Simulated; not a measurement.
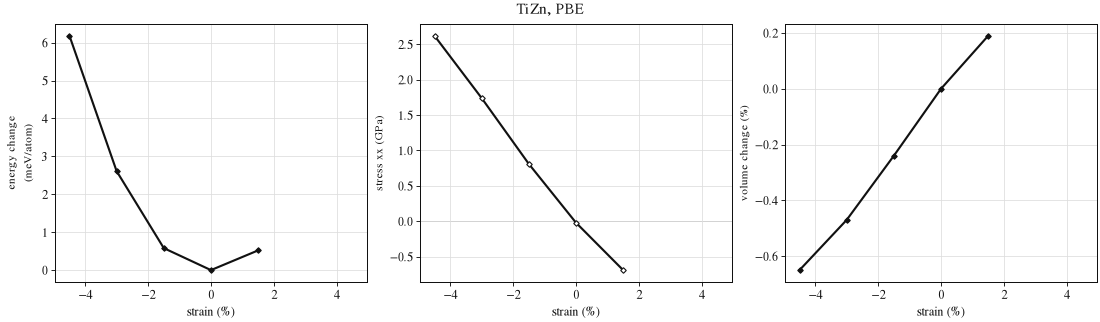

The figure shows the energy change, stress xx and volume change against strain for TiZn, space group Pm-3m (No. 221).

Cell as given: a = 3.145 Å, b = 3.145 Å, c = 3.145 Å, α = 90.00°, β = 90.00°, γ = 90.00°; 2 atoms.

Calculation: energy, stress and cell of a relaxed crystal along a series of strains, atoms and what the cell freedom names relaxed within the symmetry; stress is positive in compression; plane waves with PAW datasets, Γ-centred k mesh; energies extrapolated to zero smearing. Level: PBE, no spin polarisation.

wave cutoff 420 eV; k mesh 14×14×14; occupations Gaussian; smearing width 0.1 eV; strain kind uniaxial along a; cell freedom lengths b and c free, angles held.

The points at strain 3.0 % and 4.5 % are left out of the plot. What values does the calculation give there?

```json
{"strain (%)": "3.0", "energy change (meV/atom)": "2.01", "stress xx (GPa)": "-1.24", "volume change (%)": "0.39"}
{"strain (%)": "4.5", "energy change (meV/atom)": "4.20", "stress xx (GPa)": "-1.56", "volume change (%)": "0.53"}
```

Wall times with 2 atoms in the input: PBE single point, 3.5 s; PBE cell relaxation (6 runs), 38 to 43 s each. They ran on one thread (processor not recorded). The times give a sense of scale, and aren't a controlled comparison. The program was a development build.
